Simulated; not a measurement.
Run report: Co₂Ge, geometry relaxation (part 1 of 2)

Co₂Ge (12 atoms in the cell), computed with DFT PBEsol, scalar-relativistic, plane waves, PAW, no spin polarisation.

The structure derives from a Materials Project entry. It belongs to a series of runs on one base structure; here: 0 of 4 Ge sites taken by C, cell and atoms relaxed. Figures and captions count atoms from 1; the log counts them from 0 in places.

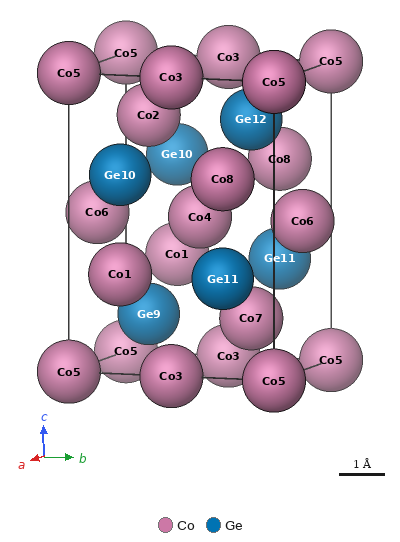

Fig. 1: The structure as given in the input (spheres-only view of the cell of the calculation, seen slightly off an axis; atoms are numbered from 1 in the order of the input). An atom can appear more than once, as a periodic image.

## Results in brief

```tsv
quantity	value
outcome	converged
space group (tolerance 0.01 Å)	P6₃/mmc (194)
electrons treated	192
free energy	−57759.8185 eV
Fermi energy	18.747 eV
gap on the k-point mesh	none (metallic)
pressure	0.00 GPa
final volume	133.10 Å³
largest force (length of the vector) at the end	0.002 eV/Å
final cell	a = 3.947 Å, b = 4.932 Å, c = 6.837 Å, α = 90.00°, β = 90.00°, γ = 90.00°
hardware	2 threads of Arm Neoverse V2, 24 GiB of memory available, shared host
wall time	2 min (CPU time 4 min)
peak memory	1.3 GiB
```

## Remarks

The run has no spin polarisation, so a magnetic state may lie lower.

## Input file
```yaml
crystal:
  lattice:
    - [-1.9737091296, 3.4185644918, 0.0]
    - [0.0, 0.0, 4.9315108746]
    - [5.9211273888, 3.4185644919, 0.0]
  atoms:
    - { symbol: Co, position: [0.0, 0.25, 0.3333333333] }
    - { symbol: Co, position: [0.5, 0.25, 0.8333333333] }
    - { symbol: Co, position: [0.0, 0.5, 0.0] }
    - { symbol: Co, position: [0.5, 0.5, 0.5] }
    - { symbol: Co, position: [0.0, 0.0, 0.0] }
    - { symbol: Co, position: [0.5, 0.0, 0.5] }
    - { symbol: Co, position: [0.5, 0.75, 0.1666666667] }
    - { symbol: Co, position: [0.0, 0.75, 0.6666666667] }
    - { symbol: Ge, position: [0.5, 0.25, 0.1666666667] }
    - { symbol: Ge, position: [0.0, 0.25, 0.6666666667] }
    - { symbol: Ge, position: [0.0, 0.75, 0.3333333333] }
    - { symbol: Ge, position: [0.5, 0.75, 0.8333333333] }
basis:
  ecutwfc: 420
kpoints:
  mp_grid: { grid: [10, 6, 6] }
hamiltonian:
  xc: pbesol
scf:
  occupations: { method: gaussian, width: 0.1 }
output:
  forces: true
  stress: true
  eigenvalues: true
relax:
  adjacent_minimum: "off"
  f_tol: 0.015
  max_steps: 60
  cell: { stress_tol: 0.15 }
```

Launch command:
```bash
dft run input.yaml --threads 2 --pin off --max-ram 5120MiB --backend cpu --events-out ev --progress --plain --runs-dir out
```

## The program's output
```
Engine: dft, aarch64-unknown-linux-gnu
Pseudopotentials: kind: paw
Pseudopotential: Co, paw, valence charge 17, recommended cutoff 420 eV (normal), Co.paw
Pseudopotential: Ge, paw, valence charge 14, recommended cutoff 420 eV (normal), Ge.paw
Functional definition: PBEsol
  exchange = pbesol_x
  correlation = pbesol_c
Crystal: 12 atoms, lattice volume = 133.097 Å³
Basis set: ecut = 420 eV, 2611 PW (Γ), exchange–correlation on 54×72×96 points (8 copies of the dense FFT grid, shifted against one another)
Bands: 116, of which v1, the nominal top of the filled ones, is band 96 counted from 1 (95 counted from 0)
Symmetry: 16 space group operations
Space group: P63/mmc (ITA 194), of the structure as read, at distance tolerance 5.1e-5 Å
k-points: 96 of 360
Non-local potential: Co, projectors of the file, l = 0: 3, l = 1: 2, l = 2: 3, l = 3: 1
Non-local potential: Ge, projectors of the file, l = 0: 2, l = 1: 2, l = 2: 3, l = 3: 1
PAW form: soft (Blöchl's): semilocal exchange-correlation on the pseudo side does not see the compensation charge
PAW frozen core: Co, regenerated for the run's functional, and the local potential with it (the file was generated under x = pbe(κ = 0.804, μ = 0.2195149727645171), c = pbe(β = 0.06672455060314922))
PAW frozen core: Ge, regenerated for the run's functional, and the local potential with it (the file was generated under x = pbe(κ = 0.804, μ = 0.2195149727645171), c = pbe(β = 0.06672455060314922))
PAW one-centre angular grid: Co, 590 points (default); XC on 64 Gauss nodes
PAW one-centre angular grid: Ge, 590 points (default); XC on 64 Gauss nodes
Initial density: superposition of atomic densities (neutral atoms: chi_scale 0, normalization atom), corrected by the library's trained network
Initial wavefunctions: pseudopotential atomic-orbital guess
Functional: x = pbesol(κ = 0.804, μ = 0.12345679012345678), c = pbesol(β = 0.046)
SCF iter   1: F=—  HF=-57759.894482 eV  |F-HF|=—  |Δ(HF+E_count)|=         —  Δρ=2.57e-2  dr2=4.86e-1  ethr=1.77e-3  ⟨swp⟩=5.0  Hψ=35134  notcnv=0  defer=392
preconditioner: auto → Kerker (q_TF=auto, 2.900 Å⁻¹)  [metal: Δε(μ)=0.010 eV  Ē_g=13.637 eV  σ=0.100 eV  W_gap=0.05  n_scr=52 (ndim 8)  ℏωp=36.4 eV  f_vac=0.000  D(μ)=11.89/eV (n_scr^D=142)]
SCF iter   2: F=—  HF=-57759.825585 eV  |F-HF|=—  |Δ(HF+E_count)|=   6.89e-2  Δρ=7.65e-3  dr2=5.21e-2  ethr=2.53e-4  ⟨swp⟩=2.5  Hψ=16338  notcnv=0  defer=1010
SCF iter   3: F=—  HF=-57759.819349 eV  |F-HF|=—  |Δ(HF+E_count)|=   6.24e-3  Δρ=2.05e-3  dr2=5.04e-3  ethr=2.71e-5  ⟨swp⟩=1.9  Hψ=10821  notcnv=0  defer=1010
SCF iter   4: F=—  HF=-57759.818587 eV  |F-HF|=—  |Δ(HF+E_count)|=   7.62e-4  Δρ=4.37e-4  dr2=2.75e-4  ethr=2.63e-6  ⟨swp⟩=2.0  Hψ=15977  notcnv=0  defer=1010
SCF iter   5: F=—  HF=-57759.818596 eV  |F-HF|=—  |Δ(HF+E_count)|=   8.75e-6  Δρ=2.64e-4  dr2=4.69e-5  ethr=1.43e-7  ⟨swp⟩=2.0  Hψ=16250  notcnv=0  defer=1010
SCF iter   6: F=—  HF=-57759.818485 eV  |F-HF|=—  |Δ(HF+E_count)|=   1.10e-4  Δρ=6.75e-5  dr2=4.03e-6  ethr=2.44e-8  ⟨swp⟩=2.0  Hψ=19232  notcnv=0  defer=1010
SCF iter   7: F=—  HF=-57759.818486 eV  |F-HF|=—  |Δ(HF+E_count)|=   2.00e-7  Δρ=3.82e-5  dr2=1.37e-6  ethr=2.10e-9  ⟨swp⟩=2.0  Hψ=18940  notcnv=0  defer=1010
SCF iter   8: F=—  HF=-57759.818485 eV  |F-HF|=—  |Δ(HF+E_count)|=   2.76e-7  Δρ=1.31e-5  dr2=1.65e-7  ethr=7.14e-10  ⟨swp⟩=2.1  Hψ=13998  notcnv=0  defer=1010
SCF iter   9: F=-57759.818485 eV  HF=-57759.818485 eV  |F-HF|=6.32e-9  |Δ(HF+E_count)|=   3.85e-8  Δρ=3.42e-6  dr2=9.00e-9  ethr=5.21e-11  ⟨swp⟩=8.5  Hψ=40047  notcnv=0
SCF 1 converged in 9 iterations: F = -57759.818485 eV  dr2 = 9.00e-9
  greatest PAW one-centre occupation: 1.001 electrons in one spin orbital (limit 2), on the Co atom at site 7 (counted from 0), in its partial waves of l = 1
relax step   1: F+E_penalty+E_count = -57759.81848522 eV  Δ(F+E_penalty+E_count) = +0.000e0 eV  max|allowed force component| = 1.463e-3 eV/Å  Δτ_max = 0.0000 Å  P = +0.005 GPa  Ω = 133.097 Å³  (9 SCF iters, dr2 threshold 1.00e-7 eV, accepted)
Initial density: handed on by an earlier stage of this run
Initial wavefunctions: pseudopotential atomic-orbital guess (no wavefunctions were taken with the density)
iter 1 solved again at ethr=1.21e-7 eV; its pass at ethr=3.10e-3 eV (dr2=2.31e-4 eV) is discarded
SCF iter   1: F=—  HF=-57759.818576 eV  |F-HF|=—  |Δ(HF+E_count)|=         —  Δρ=3.24e-6  dr2=8.03e-9  ethr=1.21e-7  ⟨swp⟩=3.6  Hψ=65362  notcnv=0
eigensolver tolerance schedule: the retry pair's looser diagonalisation over-reported the residual by 28831.25 of it (diagonalisation noise at an unbounded share of the residual, at the tolerance the schedule requests for it); recorded, not acted on — ethr = c·dr2/N_el stays at c = 1.0e-1
preconditioner: auto → Kerker (q_TF=auto, 2.900 Å⁻¹)  [metal: Δε(μ)=0.004 eV  Ē_g=13.639 eV  σ=0.100 eV  W_gap=0.02  n_scr=52 (ndim 8)  ℏωp=36.4 eV  f_vac=0.000  D(μ)=12.40/eV (n_scr^D=154)]
SCF iter   2: F=—  HF=-57759.818485 eV  |F-HF|=—  |Δ(HF+E_count)|=   9.04e-5  Δρ=2.53e-6  dr2=5.19e-9  ethr=4.18e-12  ⟨swp⟩=3.3  Hψ=27753  notcnv=0
iter 3 did not close the SCF: its close was put off for the readings that it lacked (scf_convergence_deferred on its scf_iter line)
SCF iter   3: F=-57759.818485 eV  HF=-57759.818485 eV  |F-HF|=4.80e-10  |Δ(HF+E_count)|=  1.53e-10  Δρ=9.08e-7  dr2=8.14e-10  ethr=2.70e-12  ⟨swp⟩=1.0  Hψ=11137  notcnv=0
iter 4 did not close the SCF: its close was put off for the readings that it lacked (scf_convergence_deferred on its scf_iter line)
SCF iter   4: F=-57759.818485 eV  HF=-57759.818485 eV  |F-HF|=7.28e-12  |Δ(HF+E_count)|=  3.64e-11  Δρ=1.76e-7  dr2=3.11e-11  ethr=1.00e-12  ⟨swp⟩=1.0  Hψ=11136  notcnv=0
iter 5 did not close the SCF: its close was put off for the readings that it lacked (scf_convergence_deferred on its scf_iter line)
SCF iter   5: F=-57759.818485 eV  HF=-57759.818485 eV  |F-HF|=0.00e0  |Δ(HF+E_count)|=  1.46e-11  Δρ=1.09e-7  dr2=1.05e-11  ethr=1.00e-12  ⟨swp⟩=1.0  Hψ=11136  notcnv=0
iter 6 did not close the SCF: its close was put off for the readings that it lacked (scf_convergence_deferred on its scf_iter line)
SCF iter   6: F=-57759.818485 eV  HF=-57759.818485 eV  |F-HF|=1.46e-11  |Δ(HF+E_count)|=  7.28e-12  Δρ=6.15e-8  dr2=3.37e-12  ethr=1.00e-12  ⟨swp⟩=1.0  Hψ=11136  notcnv=0
SCF iter   7: F=-57759.818485 eV  HF=-57759.818485 eV  |F-HF|=1.46e-11  |Δ(HF+E_count)|=    0.00e0  Δρ=2.18e-8  dr2=3.50e-13  ethr=1.00e-12  ⟨swp⟩=2.0  Hψ=24575  notcnv=0
SCF 2 converged in 7 iterations: F = -57759.818485 eV  dr2 = 3.50e-13
relax step   2: F+E_penalty+E_count = -57759.81848523 eV  Δ(F+E_penalty+E_count) = -5.690e-9 eV  max|allowed force component| = 1.463e-3 eV/Å  Δτ_max = 0.0000 Å  P = +0.005 GPa  Ω = 133.097 Å³  stress off target by 2.46e-2 GPa  SCF on the basis re-selected at this cell (its energy is not comparable with the rows above)  (7 SCF iters)
```

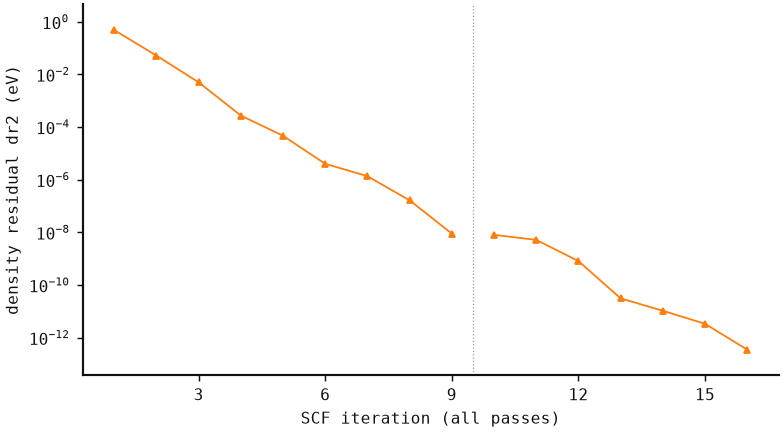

Fig. 2: Convergence of the self-consistent field: density residual dr2 against the SCF iteration. The dotted lines part the SCF passes of the relaxation: geometry steps, rejected trials and re-solves on a re-selected basis. The passes take 9 and 7 iterations.

```
basis re-selected at this cell: Δ(F+E_penalty+E_count) = -5.690e-9 eV, ΔP = +0.000 GPa vs the last step (what re-selecting the basis moved, of the pressure what is left beyond the Pulay correction that the steps carried, after the strain that the cell walked since its last selection, with what the two solves' SCF thresholds leave and, on support functions, any second-order correction that the steps lacked; it is no measure of the basis error at this ecutwfc). This SCF's stress stands 2.46e-2 GPa from its target on what of the cell is left free (relax.cell.stress_tol is 1.50e-1 GPa) and its largest allowed force component is 1.46e-3 eV/Å (relax.f_tol is 1.50e-2 eV/Å): within both
SCF converged after 7 iterations
Free energy (F): -57759.818485 eV
Harris-Foulkes:  -57759.818485 eV  (|F-HF|=1.46e-11)
Internal energy: -57759.756477 eV  (E = F + TS)
E sigma→0 (E₀):  -57759.787481 eV
Entropy (-TS):   -0.062009 eV (-5.167 meV/atom)
Fermi energy:    18.747394 eV
--- Per-component energies (eV) ---
  E_band       = -1919.390262
  E_kinetic    = 4112.818933
  E_local      = -29998.977426  (includes V_loc(G=0)·N_el)
  E_nonlocal   = 5368.904097
  E_hartree    = 12856.551146
  E_xc         = -1572.396395
  E_vxc        = -1909.432183  (∫ρ·V_xc dr)
  E_paw        = -19808.348945  (= ΣΔE_a)
  E_vpaw       = -5205.807630  (= ΣTr[D̂ρ^β])
  E_aug_tail   = 0.001619  (compensation charges beyond the density's cutoff)
  E_ewald      = -28723.488605
  E_core_change = 5.179099  (= ΣΔE_core)
  E_smearing   = -0.062009  (= −TS)
  E_closure    = 0.000000  (closes the sum)
  Σ components = -57759.818485   (vs F -57759.818485, Δ=0.00e0)
--- Forces (eV/Å), atoms counted from 1 ---
  atom   1  Co    -0.00146335    -0.00084487    -0.00000000
  atom   2  Co    -0.00146335    -0.00084487    -0.00000000
  atom   3  Co    -0.00000000     0.00000000    -0.00000000
  atom   4  Co    -0.00000000     0.00000000     0.00000000
  atom   5  Co    -0.00000000     0.00000000     0.00000000
  atom   6  Co     0.00000000    -0.00000000     0.00000000
  atom   7  Co     0.00146335     0.00084487     0.00000000
  atom   8  Co     0.00146335     0.00084487     0.00000000
  atom   9  Ge    -0.00120150    -0.00069369    -0.00000000
  atom  10  Ge    -0.00120150    -0.00069369    -0.00000000
  atom  11  Ge     0.00120150     0.00069369     0.00000000
  atom  12  Ge     0.00120150     0.00069369     0.00000000
  max |Σ_I F_I| component: 3.04e-18 eV/Å
--- Stress (GPa, compression-positive) ---
        0.016447       0.014060      -0.000000
        0.014060       0.000212       0.000000
        0.000000      -0.000000      -0.001944
  P = ⅓ Tr σ = 0.0049 GPa (0.049 kbar)
--- Band table (eV; the first three rows and the last of 96) ---
```
